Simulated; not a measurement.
## Two runs on Co

System: Co (Fm-3m, 2 atoms in the cell).
Method of the first run: DFT, PBE, PAW, plane waves, scalar-relativistic, spin-polarised.

The structure derives from an entry of the Crystallography Open Database. Text and figures count atoms from 1; the logs count them from 0 in places.

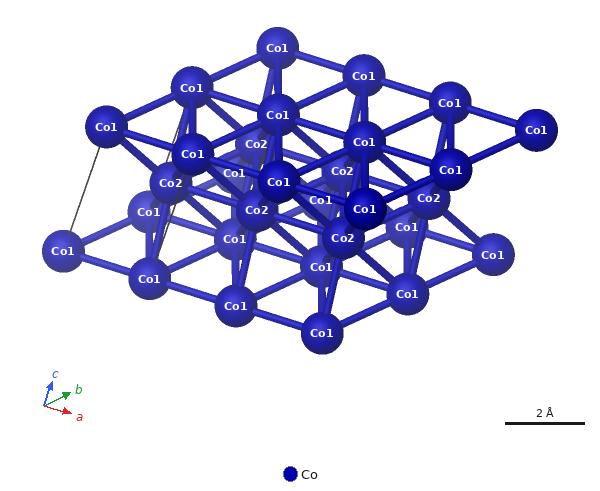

Fig. 1: The structure (ball-and-stick view of the reduced cell, repeated 3 × 2 × 1, seen at an oblique angle; atoms are numbered from 1 in the order of the input).

### The input, the first run
```yaml
crystal:
  lattice:
    - [0.0, 3.5921, 3.5921]
    - [1.79605, 0.0, 1.79605]
    - [1.79605, 1.79605, 0.0]
  atoms:
    - { symbol: Co, position: [0.0, 0.0, 0.0], spin: 3.0 }
    - { symbol: Co, position: [0.5, 0.0, 0.0], spin: 3.0 }
magnetization:
  spin_polarized: true
hamiltonian:
  xc: pbe
  pseudopotentials: { kind: paw }
basis:
  ecutwfc: 420
kpoints:
  mp_grid: { grid: [7, 14, 14] }
scf:
  occupations: { method: fermi_dirac, width: 0.1 }
  lower_state_search: "off"
output:
  forces: true
  stress: true
```

Hardware: 2 threads of an x86-64 CPU, shared host.

### Output, shortened to warnings, some set-up lines, iterations and results (the first run)
```
Basis set: ecut = 420 eV, 487 PW (Γ), exchange–correlation on 72×36×36 points (8 copies of the dense FFT grid, shifted against one another)
Symmetry: 24 space group operations
k-points: 144 of 1372
Initial density: superposition of atomic densities (chi_scale 0.1, normalization cell)
[...]
SCF iter   1: F=—  HF=-10251.811404 eV  |F-HF|=—  |Δ(HF+E_count)|=         —  Δρ=1.14e-1 (↑1.14e-1 ↓7.68e-2)  dr2=2.54e-1  dr2_m=1.91e0  M=3.896 μB ∫|m|=4.101 μB  β_m=0.30  …
SCF iter   2: F=—  HF=-10251.987327 eV  |F-HF|=—  |Δ(HF+E_count)|=   1.76e-1  Δρ=8.10e-2 (↑8.10e-2 ↓6.87e-2)  dr2=3.78e-2  dr2_m=1.18e0  M=3.749 μB ∫|m|=3.994 μB  β_m=0.65  …
SCF iter   3: F=—  HF=-10252.584991 eV  |F-HF|=—  |Δ(HF+E_count)|=   5.98e-1  Δρ=5.52e-2 (↑5.52e-2 ↓5.09e-2)  dr2=1.42e0  dr2_m=1.60e-3  M=3.510 μB ∫|m|=3.829 μB  β_m=0.47  …
SCF iter   4: F=—  HF=-10252.258133 eV  |F-HF|=—  |Δ(HF+E_count)|=   3.27e-1  Δρ=8.04e-3 (↑8.04e-3 ↓5.32e-3)  dr2=1.42e-2  dr2_m=1.94e-3  M=3.403 μB ∫|m|=3.747 μB  β_m=0.73  …
SCF iter   5: F=—  HF=-10252.263614 eV  |F-HF|=—  |Δ(HF+E_count)|=   5.48e-3  Δρ=5.44e-3 (↑3.77e-3 ↓5.44e-3)  dr2=1.01e-2  dr2_m=1.68e-4  M=3.423 μB ∫|m|=3.753 μB  β_m=0.87  …
SCF iter   6: F=—  HF=-10252.262757 eV  |F-HF|=—  |Δ(HF+E_count)|=   8.57e-4  Δρ=4.78e-4 (↑4.78e-4 ↓2.46e-4)  dr2=7.24e-5  dr2_m=3.51e-6  M=3.429 μB ∫|m|=3.752 μB  β_m=0.79  …
SCF iter   7: F=—  HF=-10252.262773 eV  |F-HF|=—  |Δ(HF+E_count)|=   1.56e-5  Δρ=2.06e-4 (↑2.06e-4 ↓1.03e-4)  dr2=8.59e-6  dr2_m=1.07e-6  M=3.429 μB ∫|m|=3.751 μB  β_m=0.89  …
SCF iter   8: F=—  HF=-10252.262774 eV  |F-HF|=—  |Δ(HF+E_count)|=   4.40e-7  Δρ=5.20e-5 (↑5.20e-5 ↓4.77e-5)  dr2=7.49e-7  dr2_m=2.66e-8  M=3.429 μB ∫|m|=3.750 μB  β_m=0.87  …
SCF iter   9: F=-10252.262773 eV  HF=-10252.262773 eV  |F-HF|=2.61e-9  |Δ(HF+E_count)|=   6.59e-8  Δρ=1.08e-5 (↑1.08e-5 ↓7.81e-6)  dr2=1.08e-8  dr2_m=5.35e-9  M=3.429 μB …
SCF 1 converged in 9 iterations: F = -10252.262773 eV  dr2 = 1.08e-8
SCF converged after 9 iterations
Magnetization: 3.4286 μB (18.7143 up, 15.2857 down)
Absolute magnetization: 3.7510 μB (∫|ρ↑−ρ↓|, with the PAW one-centre terms)
Spin contamination: 0.0615 ħ² per cell (⟨S²⟩ above its minimum at these occupations)
Per-site moments (μB) at R_I (Å): [(1.7878528691673414, 1.0477492858388313), (1.7878528691673417, 1.0477492858388313)]
Free energy (F): -10252.262773 eV
Harris-Foulkes:  -10252.262773 eV  (|F-HF|=2.61e-9)
Internal energy: -10252.183447 eV  (E = F + TS)
E sigma→0 (E₀):  -10252.223110 eV
Entropy (-TS):   -0.079327 eV (-39.663 meV/atom)
Fermi energy:    17.386873 eV
--- Per-component energies (eV) ---
  E_band       = -533.857897
  E_kinetic    = 903.177974
  E_local      = -5850.856169  (includes V_loc(G=0)·N_el)
  E_nonlocal   = 908.946901
  E_hartree    = 2444.866132
  E_xc         = -316.556215
  E_vxc        = -408.384364  (∫ρ·V_xc dr)
  E_paw        = -3030.136065  (= ΣΔE_a)
  E_vpaw       = -976.467877  (= ΣTr[D̂ρ^β])
  E_aug_tail   = 0.000134  (compensation charges beyond the density's cutoff)
  E_ewald      = -5311.626140
  E_smearing   = -0.079327  (= −TS)
  E_closure    = 0.000000  (closes the sum)
  Σ components = -10252.262773   (vs F -10252.262773, Δ=0.00e0)
--- Forces (eV/Å), atoms counted from 1 ---
  atom   1  Co     0.00000000     0.00000000     0.00000000
  atom   2  Co    -0.00000000     0.00000000     0.00000000
  max |Σ_I F_I| component: 6.73e-29 eV/Å
--- Stress (GPa, compression-positive) ---
      -10.346897      -0.000004      -0.000004
       -0.000004     -10.346897       0.000004
       -0.000004       0.000004     -10.346897
  P = ⅓ Tr σ = -10.3469 GPa (-103.469 kbar)
```

For the second run the input was changed thus:
```diff
+  algorithm: density_mixing
+  mixing: { algorithm: broyden, beta: 0.3 }
```

Predict how the results change.

Both reach the same energy, so the change doesn't alter the result. The SCF takes 14 iterations against 9.

### Output, shortened to warnings, some set-up lines, iterations and results (the second run)
```
Basis set: ecut = 420 eV, 487 PW (Γ), exchange–correlation on 72×36×36 points (8 copies of the dense FFT grid, shifted against one another)
Symmetry: 24 space group operations
k-points: 144 of 1372
Initial density: superposition of atomic densities (chi_scale 0.1, normalization cell)
[...]
SCF iter   1: F=—  HF=-10251.811404 eV  |F-HF|=—  |Δ(HF+E_count)|=         —  Δρ=1.14e-1 (↑1.14e-1 ↓7.68e-2)  dr2=2.54e-1  dr2_m=1.91e0  M=3.896 μB ∫|m|=4.101 μB  β_m=0.85  …
SCF iter   2: F=—  HF=-10252.029231 eV  |F-HF|=—  |Δ(HF+E_count)|=   2.18e-1  Δρ=2.91e-2 (↑2.91e-2 ↓1.91e-2)  dr2=3.03e-2  dr2_m=1.16e-1  M=3.638 μB ∫|m|=4.009 μB  β_m=1.20  …
SCF iter   3: F=—  HF=-10252.118489 eV  |F-HF|=—  |Δ(HF+E_count)|=   8.93e-2  Δρ=3.74e-3 (↑3.74e-3 ↓3.70e-3)  dr2=3.46e-3  dr2_m=8.38e-4  M=3.533 μB ∫|m|=3.968 μB  β_m=1.20  …
SCF iter   4: F=—  HF=-10252.192965 eV  |F-HF|=—  |Δ(HF+E_count)|=   7.45e-2  Δρ=3.98e-3 (↑3.98e-3 ↓3.57e-3)  dr2=1.31e-3  dr2_m=2.16e-3  M=3.509 μB ∫|m|=3.912 μB  β_m=1.20  …
SCF iter   5: F=—  HF=-10252.246398 eV  |F-HF|=—  |Δ(HF+E_count)|=   5.34e-2  Δρ=2.26e-3 (↑8.23e-4 ↓2.26e-3)  dr2=5.38e-4  dr2_m=3.43e-4  M=3.471 μB ∫|m|=3.829 μB  β_m=1.20  …
[... 5 lines ...]
SCF iter  11: F=—  HF=-10252.262773 eV  |F-HF|=—  |Δ(HF+E_count)|=   4.56e-8  Δρ=2.83e-5 (↑5.66e-6 ↓2.83e-5)  dr2=1.04e-7  dr2_m=4.84e-8  M=3.428 μB ∫|m|=3.750 μB  β_m=1.20  …
SCF iter  12: F=—  HF=-10252.262773 eV  |F-HF|=—  |Δ(HF+E_count)|=   3.35e-7  Δρ=1.14e-5 (↑5.24e-6 ↓1.14e-5)  dr2=7.47e-9  dr2_m=1.40e-8  M=3.429 μB ∫|m|=3.750 μB  β_m=1.20  …
SCF iter  13: F=—  HF=-10252.262773 eV  |F-HF|=—  |Δ(HF+E_count)|=   3.75e-8  Δρ=3.85e-6 (↑3.62e-6 ↓3.85e-6)  dr2=6.52e-11  dr2_m=2.94e-9  M=3.429 μB ∫|m|=3.750 μB  β_m=1.20  …
SCF iter  14: F=-10252.262773 eV  HF=-10252.262773 eV  |F-HF|=2.77e-8  |Δ(HF+E_count)|=   2.89e-8  Δρ=2.58e-6 (↑2.13e-6 ↓2.58e-6)  dr2=6.61e-11  dr2_m=1.16e-9  M=3.429 μB …
SCF 1 converged in 14 iterations: F = -10252.262773 eV  dr2 = 6.61e-11
this state was not tested for a lower state beside it, because the mixer in use, unlike msr1, does not test its closes by its own steps (another_mixer; see scf.mixing.algorithm and scf.lower_state_search)
SCF converged after 14 iterations
Magnetization: 3.4286 μB (18.7143 up, 15.2857 down)
Absolute magnetization: 3.7509 μB (∫|ρ↑−ρ↓|, with the PAW one-centre terms)
Spin contamination: 0.0615 ħ² per cell (⟨S²⟩ above its minimum at these occupations)
Per-site moments (μB) at R_I (Å): [(1.7878205272034213, 1.0477492858388313), (1.7878205272034213, 1.0477492858388313)]
Free energy (F): -10252.262773 eV
Harris-Foulkes:  -10252.262773 eV  (|F-HF|=2.77e-8)
Internal energy: -10252.183445 eV  (E = F + TS)
E sigma→0 (E₀):  -10252.223109 eV
Entropy (-TS):   -0.079328 eV (-39.664 meV/atom)
Fermi energy:    17.386898 eV
--- Per-component energies (eV) ---
  E_band       = -533.856162
  E_kinetic    = 903.178134
  E_local      = -5850.848329  (includes V_loc(G=0)·N_el)
  E_nonlocal   = 908.944547
  E_hartree    = 2444.859783
  E_xc         = -316.556478
  E_vxc        = -408.384716  (∫ρ·V_xc dr)
  E_paw        = -3030.135096  (= ΣΔE_a)
  E_vpaw       = -976.466297  (= ΣTr[D̂ρ^β])
  E_aug_tail   = 0.000134  (compensation charges beyond the density's cutoff)
  E_ewald      = -5311.626140
  E_smearing   = -0.079328  (= −TS)
  E_closure    = -0.000000  (closes the sum)
  Σ components = -10252.262773   (vs F -10252.262773, Δ=0.00e0)
--- Forces (eV/Å), atoms counted from 1 ---
  atom   1  Co     0.00000000    -0.00000000     0.00000000
  atom   2  Co    -0.00000000     0.00000000     0.00000000
  max |Σ_I F_I| component: 8.05e-29 eV/Å
--- Stress (GPa, compression-positive) ---
      -10.347449      -0.000000      -0.000000
       -0.000000     -10.347449       0.000000
       -0.000000       0.000000     -10.347449
  P = ⅓ Tr σ = -10.3474 GPa (-103.474 kbar)
```

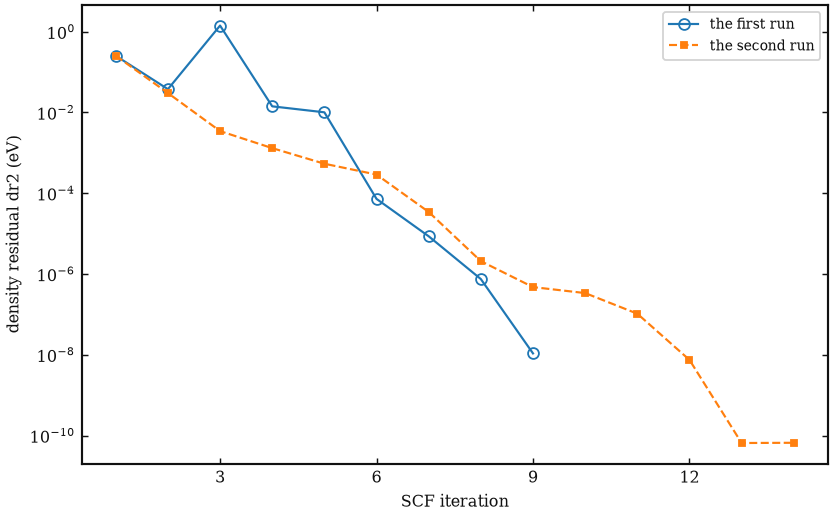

Fig. 2: Convergence of the two runs: density residual dr2 against the SCF iteration. The first run takes 9 iterations in all, and the second run takes 14.

### The two runs side by side

| quantity | the first run | the second run |
| --- | --- | --- |
| outcome | converged | converged |
| free energy per atom (eV) | −5126.1314 | −5126.1314 |
| energy per atom, smearing taken to zero (eV) | −5126.1116 | −5126.1116 |
| net moment of the cell (μB) | 3.43 | 3.43 |
| absolute moment of the cell (μB) | 3.75 | 3.75 |
| pressure (GPa) | −10.35 | −10.35 |
| largest force (eV/Å) | 0.000 | 0.000 |
| SCF iterations | 9 | 14 |
| irreducible k-points | 144 | 144 |
| plane waves at Γ | 487 | 487 |
| wall time (shared host) | 2.5 s | 3 s |

For both runs: The cell is under a tension of 10.3 GPa at this level, so it is not at its volume of zero pressure. For the second run: Warnings: no lower state was ruled out.
